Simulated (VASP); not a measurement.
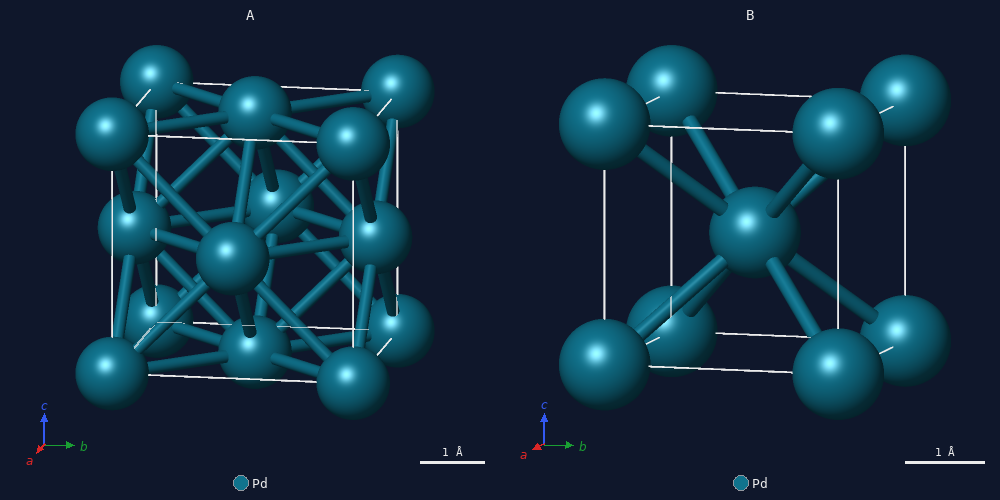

Two structures of Pd, each relaxed (cell and atoms) at zero pressure; conventional cells in solid outline, small ones repeated, each panel with its own scale. Alike in all runs: VASP 6.6.1; functional PBEsol; VASP's PAW PBE potentials, release 64 (Pd); cutoff 600 eV; occupations gaussian, width 0.1 eV; no spin polarisation; no spin-orbit coupling.

Give the type and space group of each panel.

A: face-centred cubic (Cu type), Fm-3m; B: body-centred cubic (W type), Im-3m.

Rank them by energy, lowest first.

A, then B (+54 meV/atom), static energies at zero smearing.

Collect the results in a table.

| panel | space group | E − E(lowest) (meV/atom) | volume (Å³/atom) |
| --- | --- | --- | --- |
| A | Fm-3m | 0 | 14.5 |
| B | Im-3m | 54 | 14.6 |

The starts are database entries or structure types tried for this composition, and the most stable form need not be among them.

Time and hardware: of two timed runs behind this (PBEsol cell relaxation), the shorter needed 33 s of wall time and the longer 56 s, on one MPI rank of Intel Xeon 6975P-C (Granite Rapids) or Intel Xeon Platinum 8488C (Sapphire Rapids). The hosts were shared with other jobs, which can slow a run.
